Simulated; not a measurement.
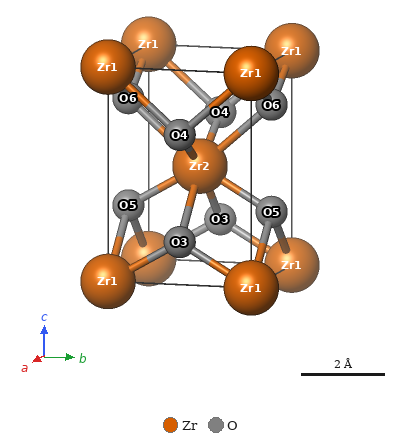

The input geometry of run A (ball-and-stick view of the cell of the calculation, seen slightly off an axis; atoms are numbered from 1 in the order of the input).

**ZrO2: a failed or faulty run and its cure**

System: ZrO2 (6 atoms in the cell).
Method of run A: DFT, PBE, plane waves, PAW, no spin polarisation.

The structure derives from an entry of the Crystallography Open Database. Some settings of this run were made unusual or wrong on purpose. Text and figures count atoms from 1; the logs count them from 0 in places.

**Input, run A**
```yaml
crystal:
  lattice:
    - [3.6210708603, 0.0, 0.0]
    - [0.0, 3.6210708603, 0.0]
    - [0.0, 0.0, 5.2824584807]
  atoms:
    - { symbol: Zr, position: [0.0, 0.0, 0.0] }
    - { symbol: Zr, position: [0.5, 0.5, 0.5] }
    - { symbol: O, position: [0.0, 0.5, 0.198467306] }
    - { symbol: O, position: [0.0, 0.5, 0.698467306] }
    - { symbol: O, position: [0.5, 0.0, 0.301532694] }
    - { symbol: O, position: [0.5, 0.0, 0.801532694] }
basis:
  ecutwfc: 420
kpoints:
  mp_grid: { grid: [1, 1, 1] }
hamiltonian:
  xc: pbe
scf:
  occupations: { method: gaussian, width: 0.05 }
  max_iter: 80
output:
  forces: true
  eigenvalues: true
  stress: true
```

Launched with:
```bash
dft run input.yaml --threads 2 --pin off --max-ram 5120MiB --backend cpu --events-out ev --progress --plain --runs-dir out
```

Hardware: 2 threads of Intel Xeon (Sapphire Rapids), 32 GiB of memory available, shared host.

**Output, shortened to warnings, some set-up lines, iterations and results (run A)**
```
Basis set: ecut = 420 eV, 1345 PW (Γ), exchange–correlation on 50×50×72 points (8 copies of the dense FFT grid, shifted against one another)
Symmetry: 16 space group operations
k-points: 1
Initial density: superposition of atomic densities (neutral atoms: chi_scale 0, normalization atom), corrected by the library's trained network
[...]
SCF iter   1: F=—  HF=-10647.832558 eV  |F-HF|=—  |Δ(HF+E_count)|=         —  Δρ=3.38e-2  dr2=3.13e-1  ethr=1.77e-3  ⟨swp⟩=5.0  Hψ=123  notcnv=0
SCF iter   2: F=—  HF=-10647.772340 eV  |F-HF|=—  |Δ(HF+E_count)|=   6.02e-2  Δρ=1.76e-2  dr2=8.91e-2  ethr=6.51e-4  ⟨swp⟩=2.0  Hψ=50  notcnv=0  defer=2
SCF iter   3: F=—  HF=-10647.769942 eV  |F-HF|=—  |Δ(HF+E_count)|=   2.40e-3  Δρ=6.35e-3  dr2=2.64e-2  ethr=1.86e-4  ⟨swp⟩=3.0  Hψ=55  notcnv=0
SCF iter   4: F=—  HF=-10647.766823 eV  |F-HF|=—  |Δ(HF+E_count)|=   3.12e-3  Δρ=1.53e-3  dr2=1.39e-3  ethr=5.51e-5  ⟨swp⟩=2.0  Hψ=48  notcnv=0
SCF iter   5: F=—  HF=-10647.768348 eV  |F-HF|=—  |Δ(HF+E_count)|=   1.53e-3  Δρ=2.24e-4  dr2=3.42e-5  ethr=2.89e-6  ⟨swp⟩=2.0  Hψ=46  notcnv=0
SCF iter   6: F=—  HF=-10647.768252 eV  |F-HF|=—  |Δ(HF+E_count)|=   9.64e-5  Δρ=5.59e-5  dr2=1.75e-6  ethr=7.13e-8  ⟨swp⟩=2.0  Hψ=50  notcnv=0
SCF iter   7: F=-10647.768256 eV  HF=-10647.768256 eV  |F-HF|=1.95e-7  |Δ(HF+E_count)|=   4.25e-6  Δρ=1.13e-5  dr2=6.13e-8  ethr=2.08e-10  ⟨swp⟩=3.0  Hψ=121  notcnv=0
SCF 1 converged in 7 iterations: F = -10647.768256 eV  dr2 = 6.13e-8
SCF converged after 7 iterations
Free energy (F): -10647.768256 eV
Harris-Foulkes:  -10647.768256 eV  (|F-HF|=1.95e-7)
Internal energy: -10647.768256 eV  (E = F + TS)
E sigma→0 (E₀):  -10647.768256 eV
Fermi energy:    12.937011 eV
--- Per-component energies (eV) ---
  E_band       = -151.980040
  E_kinetic    = 1374.462416
  E_local      = -2398.326087  (includes V_loc(G=0)·N_el)
  E_nonlocal   = 344.222963
  E_hartree    = 796.217221
  E_xc         = -622.481597
  E_vxc        = -763.723015  (∫ρ·V_xc dr)
  E_paw        = -6538.871910  (= ΣΔE_a)
  E_vpaw       = -301.059191  (= ΣTr[D̂ρ^β])
  E_aug_tail   = 0.010211  (compensation charges beyond the density's cutoff)
  E_ewald      = -3603.001473
  E_smearing   = -0.000000  (= −TS)
  E_closure    = 0.000000  (closes the sum)
  Σ components = -10647.768256   (vs F -10647.768256, Δ=0.00e0)
--- Forces (eV/Å), atoms counted from 1 ---
  atom   1  Zr    -0.00000000    -0.00000000     0.00000000
  atom   2  Zr    -0.00000000    -0.00000000     0.00000000
  atom   3  O     -0.00000000     0.00000000    -1.41324877
  atom   4  O     -0.00000000     0.00000000    -1.41324877
  atom   5  O     -0.00000000     0.00000000     1.41324877
  atom   6  O     -0.00000000     0.00000000     1.41324877
  max |Σ_I F_I| component: 6.82e-24 eV/Å
--- Stress (GPa, compression-positive) ---
      -12.583116       0.000000       0.000000
        0.000000     -12.583116       0.000000
        0.000000       0.000000      -1.095148
  P = ⅓ Tr σ = -8.7538 GPa (-87.538 kbar)
```

Question: What should be changed in this input?

Answer: This input holds a deliberate fault: one k-point for a small cell (`kpoints.mp_grid.grid`). One point cannot sample the zone of a small cell. The program still converged; that alone doesn't make its numbers results for the intended system.

A run of the same system that converges differs from this input as follows (lines with − go, lines with + come):
```diff
-  mp_grid: { grid: [1, 1, 1] }
+  mp_grid: { grid: [6, 6, 4] }
-  max_iter: 80
```

**Output, shortened to warnings, some set-up lines, iterations and results (run B)**
```
Basis set: ecut = 420 eV, 1345 PW (Γ), exchange–correlation on 50×50×72 points (8 copies of the dense FFT grid, shifted against one another)
Symmetry: 16 space group operations
k-points: 30 of 144
Initial density: superposition of atomic densities (neutral atoms: chi_scale 0, normalization atom), corrected by the library's trained network
[...]
SCF iter   1: F=—  HF=-10647.838261 eV  |F-HF|=—  |Δ(HF+E_count)|=         —  Δρ=3.09e-3  dr2=1.50e-3  ethr=1.77e-3  ⟨swp⟩=4.8  Hψ=3694  notcnv=0
SCF iter   2: F=—  HF=-10647.838046 eV  |F-HF|=—  |Δ(HF+E_count)|=   2.15e-4  Δρ=1.58e-3  dr2=4.16e-4  ethr=3.13e-6  ⟨swp⟩=2.4  Hψ=1697  notcnv=0
SCF iter   3: F=—  HF=-10647.838288 eV  |F-HF|=—  |Δ(HF+E_count)|=   2.42e-4  Δρ=2.88e-4  dr2=3.60e-5  ethr=8.67e-7  ⟨swp⟩=2.0  Hψ=1320  notcnv=0
SCF iter   4: F=—  HF=-10647.838179 eV  |F-HF|=—  |Δ(HF+E_count)|=   1.09e-4  Δρ=8.68e-5  dr2=4.08e-6  ethr=7.49e-8  ⟨swp⟩=2.0  Hψ=1320  notcnv=0
SCF iter   5: F=—  HF=-10647.838182 eV  |F-HF|=—  |Δ(HF+E_count)|=   2.60e-6  Δρ=2.21e-5  dr2=2.50e-7  ethr=8.49e-9  ⟨swp⟩=2.0  Hψ=1223  notcnv=0
SCF iter   6: F=-10647.838182 eV  HF=-10647.838182 eV  |F-HF|=3.48e-8  |Δ(HF+E_count)|=   2.73e-7  Δρ=8.41e-6  dr2=3.42e-8  ethr=2.08e-10  ⟨swp⟩=4.3  Hψ=3207  notcnv=0
SCF 1 converged in 6 iterations: F = -10647.838182 eV  dr2 = 3.42e-8
SCF converged after 6 iterations
Free energy (F): -10647.838182 eV
Harris-Foulkes:  -10647.838182 eV  (|F-HF|=3.48e-8)
Internal energy: -10647.838182 eV  (E = F + TS)
E sigma→0 (E₀):  -10647.838182 eV
Fermi energy:    12.764023 eV
--- Per-component energies (eV) ---
  E_band       = -162.174471
  E_kinetic    = 1371.341666
  E_local      = -2384.963181  (includes V_loc(G=0)·N_el)
  E_nonlocal   = 342.863703
  E_hartree    = 786.168206
  E_xc         = -622.742031
  E_vxc        = -764.035390  (∫ρ·V_xc dr)
  E_paw        = -6537.515094  (= ΣΔE_a)
  E_vpaw       = -299.731087  (= ΣTr[D̂ρ^β])
  E_aug_tail   = 0.010022  (compensation charges beyond the density's cutoff)
  E_ewald      = -3603.001473
  E_smearing   = -0.000000  (= −TS)
  E_closure    = -0.000000  (closes the sum)
  Σ components = -10647.838182   (vs F -10647.838182, Δ=0.00e0)
--- Forces (eV/Å), atoms counted from 1 ---
  atom   1  Zr     0.00000000     0.00000000    -0.00000000
  atom   2  Zr     0.00000000     0.00000000     0.00000000
  atom   3  O      0.00000000     0.00000000    -0.14545331
  atom   4  O      0.00000000     0.00000000    -0.14545331
  atom   5  O      0.00000000     0.00000000     0.14545331
  atom   6  O      0.00000000     0.00000000     0.14545331
  max |Σ_I F_I| component: 2.78e-17 eV/Å
--- Stress (GPa, compression-positive) ---
       -0.983773       0.000000       0.000000
        0.000000      -0.983773       0.000000
        0.000000       0.000000      -2.393730
  P = ⅓ Tr σ = -1.4538 GPa (-14.538 kbar)
```

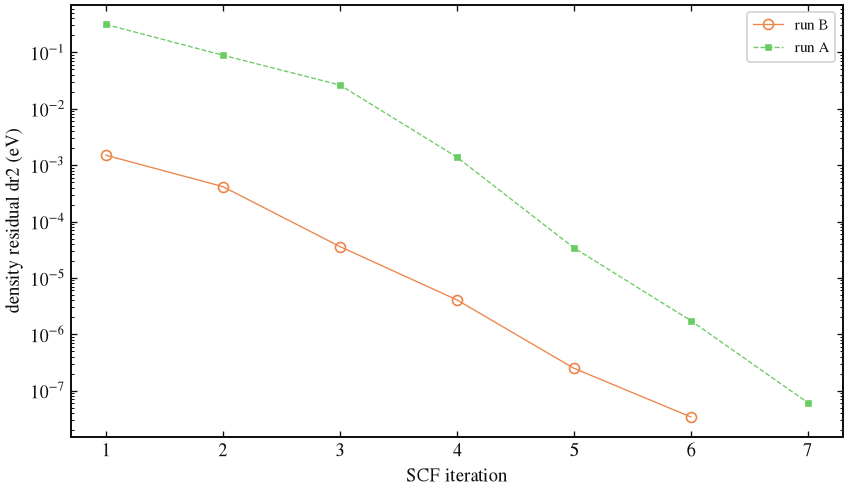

Convergence of the two runs: density residual dr2 against the SCF iteration. Run B takes 6 iterations in all, and run A takes 7.

**The two runs side by side**

| quantity | run A | run B |
| --- | --- | --- |
| outcome | converged | converged |
| free energy per atom (eV) | −1774.6280 | −1774.6397 |
| gap on the mesh (eV) | 3.83 | 3.99 |
| pressure (GPa) | −8.75 | −1.45 |
| largest force (eV/Å) | 1.413 | 0.145 |
| SCF iterations | 7 | 6 |
| irreducible k-points | 1 | 30 |
| plane waves at Γ | 1345 | 1345 |

The free energy of run B is 11.7 meV per atom lower, which comes mainly from the change of mesh; a solver setting shouldn't move a converged energy. The gap on the mesh goes from 3.83 to 3.99 eV. The pressure goes from −8.75 to −1.45 GPa. The largest force goes from 1.413 to 0.145 eV/Å. The SCF takes 6 iterations against 7. The irreducible k-points go from 1 to 30.

Run times: of two timed runs behind this (inputs of 6 atoms), the shorter took 0.31 s of wall time and the longer 1.1 s, on 2 threads of Intel Xeon Platinum 8488C (Sapphire Rapids). For example: PBE single point, 1.1 s. The machines were shared, and the program was a development build.
